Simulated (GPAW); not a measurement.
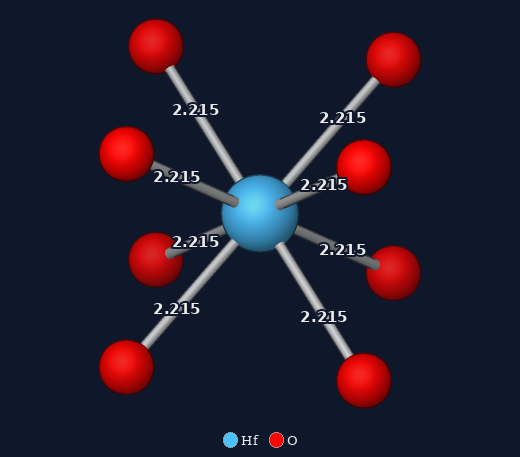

The surroundings of site Hf1 (at 0.000, 0.000, 0.000) in HfO₂ (Fm-3m, No. 225), with bond lengths in Å.

The cell is taken from an entry of the Crystallography Open Database, as set up for an electronic-structure calculation.

```xyz
12
Lattice="5.1150 0.0000 0.0000 0.0000 5.1150 0.0000 0.0000 0.0000 5.1150" Properties=species:S:1:pos:R:3 pbc="T T T"
Hf    0.0000    0.0000    0.0000
O     1.2788    1.2788    3.8363
O     1.2788    3.8363    3.8363
Hf    0.0000    2.5575    2.5575
O     1.2788    3.8363    1.2788
O     1.2788    1.2788    1.2788
Hf    2.5575    0.0000    2.5575
O     3.8363    1.2788    1.2788
O     3.8363    3.8363    1.2788
Hf    2.5575    2.5575    0.0000
O     3.8363    3.8363    3.8363
O     3.8363    1.2788    3.8363
```

Bond valence s = exp((R0 − d)/b), R0 fitted to published crystal structures with b = 0.37 Å; R0 in Å: Hf4+–O 1.921.

Question: Calculate the bond-valence sum of Hf1 from the bonds drawn.

Answer: 8 × 0.452 = 3.61 v.u., against a formal valence of 4: underbonded (bonds long for this ion) by 0.39.

Question: And over the whole structure?

Answer:
```tsv
site	x, y, z	formal valence	bond-valence sum	difference
Hf1	0.000, 0.000, 0.000	+4	3.66	-0.34
O1	0.250, 0.250, 0.750	−2	1.83	-0.17
```

These sums include all anions within 5 Å. The global instability index (root mean square of the differences over all atoms) is 0.24 v.u.: above 0.2, which by the usual rule of thumb marks a strained structure, or a parameter that doesn't suit the bond. The cell was not relaxed for this table, and a volume that is off by a few per cent shifts all sums together.

Run time: a run of the PBE single point behind this (3 atoms in its input) took 15 s of wall time on one thread of AMD EPYC 9R45 (Zen 5). The host was shared with other jobs.
